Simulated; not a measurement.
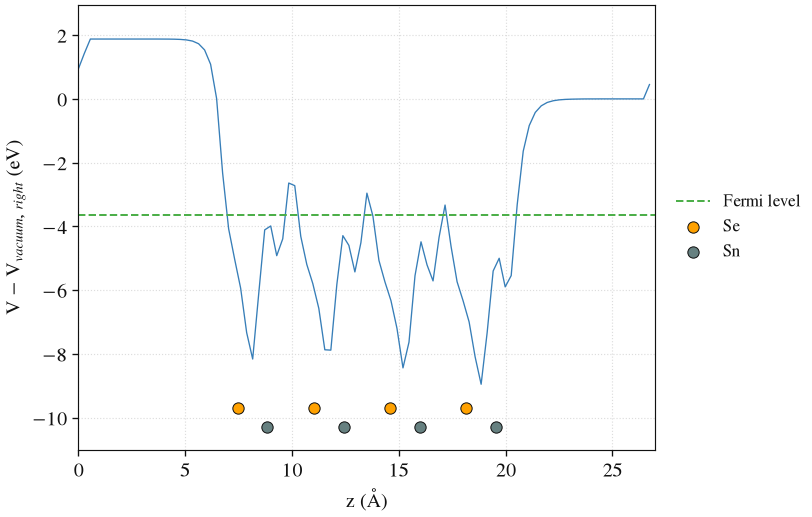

Plane-averaged electrostatic potential energy of an electron across the slab; circles at the bottom mark the heights of the atoms (positions after relaxation).

System: a (111) slab cut from SnSe (Fm-3m), ended by Sn above and Se below, 8 atoms in the cell. Starting structure of the relaxation:

```yaml
crystal:
  lattice:
    - [4.20411, 0.00000, 0.00000]
    - [-2.10205, 3.64087, 0.00000]
    - [0.00000, 0.00000, 27.01424]
  atoms:
    - { symbol: Se, position: [0.33333, 0.66667, 0.27763] }
    - { symbol: Sn, position: [0.66667, 0.33333, 0.34117] }
    - { symbol: Se, position: [0.00000, 0.00000, 0.40470] }
    - { symbol: Sn, position: [0.33333, 0.66667, 0.46823] }
    - { symbol: Se, position: [0.66667, 0.33333, 0.53177] }
    - { symbol: Sn, position: [0.00000, 0.00000, 0.59530] }
    - { symbol: Se, position: [0.33333, 0.66667, 0.65883] }
    - { symbol: Sn, position: [0.66667, 0.33333, 0.72237] }
```

DFT PBEsol, scalar-relativistic, plane waves, PAW, no spin polarisation, 9×9×1 k mesh.

Read off the work function of each face.

Answer. The work function is 3.64 eV at the right face and 5.52 eV at the left.

Do the two faces differ, and what does that say about the slab's dipole?

Answer. The vacuum level is 1.88 eV higher at the left than at the right, so the slab carries a dipole along its normal; the ramp in the vacuum, at or near the edge of the plot, is the dipole correction that keeps each side flat.

How thick are slab and vacuum?

Answer. The outermost atoms are 12.1 Å apart, which leaves 14.9 Å of vacuum in a cell 27.0 Å high.

The PBEsol relaxation behind this (8 atoms in its input) took 2 min of wall time on one thread of Intel Xeon 6975P-C (Granite Rapids), with a peak memory of 0.78 GiB. Launch command: `dft run input.yaml --threads 1 --pin off --max-ram 2560MiB --backend cpu --events-out ev --progress --plain --runs-dir out`. The host was shared, so the time is rough. The program was a development build.
